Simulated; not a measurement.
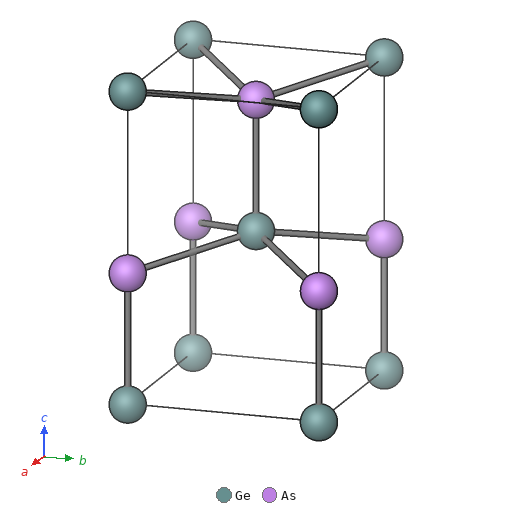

System: GeAs, space group I4mm (No. 107). The picture shows the conventional cell.

The given structure:
```cif
data_structure
_symmetry_space_group_name_H-M 'P 1'
_symmetry_Int_Tables_number 1
_cell_length_a 3.9484
_cell_length_b 3.9484
_cell_length_c 3.9484
_cell_angle_alpha 124.335
_cell_angle_beta 124.335
_cell_angle_gamma 82.642
_cell_volume 40.31
loop_
_atom_site_label
_atom_site_type_symbol
_atom_site_fract_x
_atom_site_fract_y
_atom_site_fract_z
_atom_site_occupancy
Ge1 Ge 0.99747 0.99747 0.00000 1
As1 As 0.41653 0.41653 0.00000 1
```

One of the inputs:
```
crystal:
  lattice:
    - [-1.8434390964, 1.8434390964, 2.9653132828]
    - [1.8434390964, -1.8434390964, 2.9653132828]
    - [1.8434390964, 1.8434390964, -2.9653132828]
  atoms:
    - { symbol: Ge, position: [-0.0025336106, -0.0025336106, 0.0] }
    - { symbol: As, position: [0.4165336106, 0.4165336106, 0.0] }
basis:
  ecutwfc: 500
  ecutrho_ratio: 4
kpoints:
  mp_grid: { grid: [8, 8, 8] }
hamiltonian:
  xc: r2scan
  dispersion: rvv10
scf:
  occupations: { method: gaussian, width: 0.05 }
output:
  forces: true
  stress: true
  eigenvalues: true
relax:
  f_tol: 0.01
  max_steps: 40
  cell: { stress_tol: 0.1, fix: [volume] }
```

Launched with:
```bash
dft run input.yaml --threads 4 --pin off --max-ram 8192MiB --backend cpu --events-out ev --progress --plain --runs-dir out
```

Method: plane-wave density functional theory, PAW datasets, Gaussian smearing 0.05 eV: equation of state, the given zero-pressure cell scaled in volume with shape and atoms relaxed (as far as symmetry leaves them free). Level: r2SCAN with rVV10, no spin polarisation. The state reached is without moments.

- exact exchange fraction: 0
- fraction rule: fixed
- exchange screening: 0 1/Å
- wave cutoff: 500 eV
- k mesh: 8×8×8

V(given) is 20.15 Å³/atom.

Describe the result: the energy above the given cell and pressure against V/V(given). The V/V(given) takes the values 0.96, 0.98, 1.00, 1.02, 1.04.

The energy above the given cell is 6.97 meV/atom at V/V(given) 0.96 and 5.58 meV/atom at 1.04; the lowest computed point is at V/V(given) 1.00 (0.00 meV/atom), and no other minimum shows among the points. The pressure falls from 3.10 GPa at V/V(given) 0.96 to −2.39 GPa at 1.04, and changes sign near 1.00. The bulk modulus is 63.1 GPa. The gap on the k mesh is 0 eV.

```
V/V(given)  energy above the given cell (meV/atom)  pressure (GPa)
      0.96                                    6.97            3.10
      0.98                                    1.45            1.37
      1.00                                    0.00            0.04
      1.02                                    1.24           -1.13
      1.04                                    5.58           -2.39
```

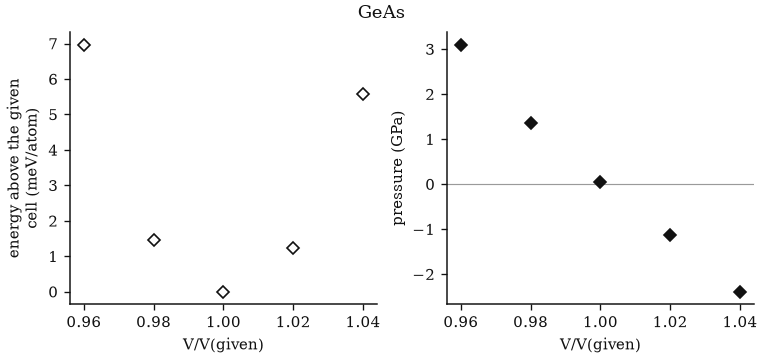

Time and hardware: 5 of the runs behind this (inputs of 2 atoms) took 7.2 to 14 s of wall time each (median 13 s), on 4 threads of Arm Neoverse V2. The hosts were shared, and the program was a development build.
